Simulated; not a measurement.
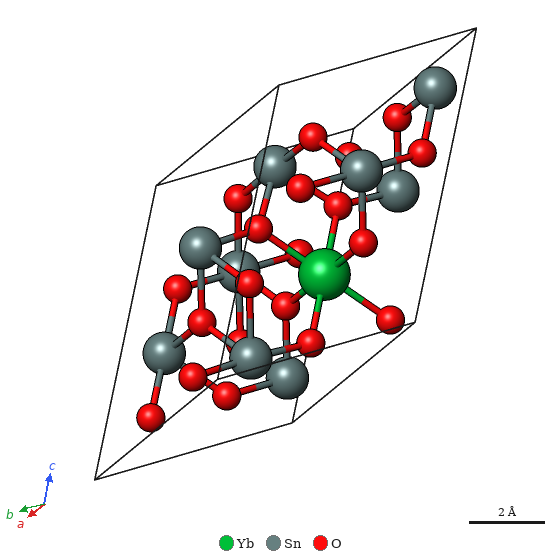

Crystal structure, ball-and-stick style, seen from a general direction. Lines trace the edges of the supercell. The host is SnO2, in a cell of 24 sites, and the cell carries a charge of -1.

Q: Where does the cell differ from the host, and how?

A: Ytterbium on a tin site (a substitutional impurity). It is bonded to six O in a distorted octahedral arrangement at about 2.1 to 2.2 Å.

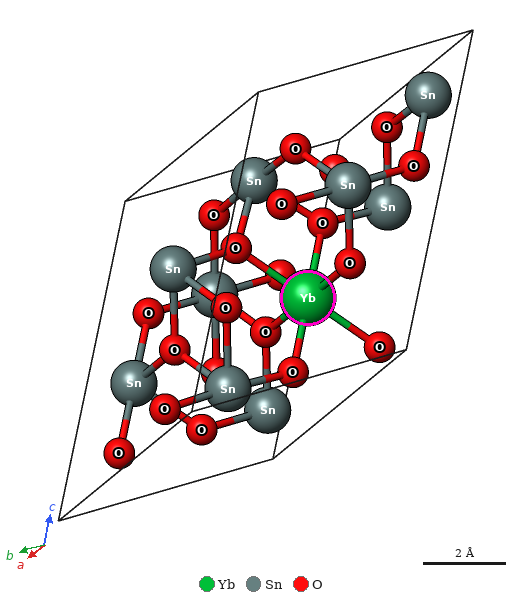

The same cell with a ring at the defect's site.

The atoms were relaxed in the host's cell with DFT PBE+U, scalar-relativistic, plane waves, PAW.

Cost: the PBE+U relaxation behind this (24 atoms in its input) needed 99 s (wall time) on 8 threads of Arm Neoverse V1, with a peak memory of 2.3 GiB. The machine was shared, so the time is rough. The program was a development build.
